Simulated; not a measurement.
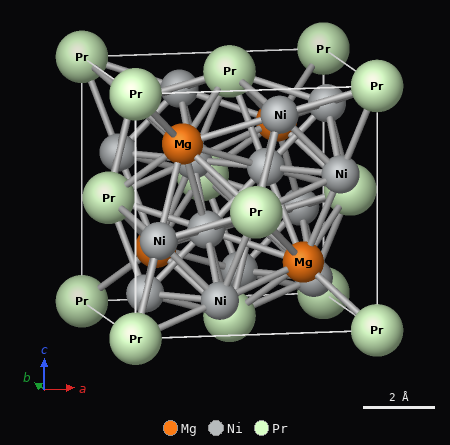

Drawn in the ball-and-stick manner and seen slightly off an axis. The edges of the conventional unit cell are marked.

Size of the cell: a = 7.04 Å, b = 7.04 Å, c = 7.04 Å, α = 90.00°, β = 90.00°, γ = 90.00°.

The composition is PrMgNi4.

### Lattice type?

Face-centred cubic.

### Describe the environment of the Ni atoms.

Six Ni, three Mg and three Pr (about 2.5 Å to Ni, 2.9 Å to Mg, 2.9 Å to Pr).

### Does the bonding give isolated units, chains, sheets or a framework?

The bonds build a three-dimensional framework.

The cell started as a structure listed in the Materials Project. Earlier steps of the study, as a rule a relaxation of our own, may have changed the cell and positions, so they can lie some per cent off the listed ones. The program was used for an electronic-structure calculation on it.

Run time: the run behind this (6 atoms in its input, 2 SCF iterations) needed 78 s of wall time on 4 threads of Arm Neoverse V2, with a peak memory of 1 GiB. The host was shared with other jobs. The program was a development build.
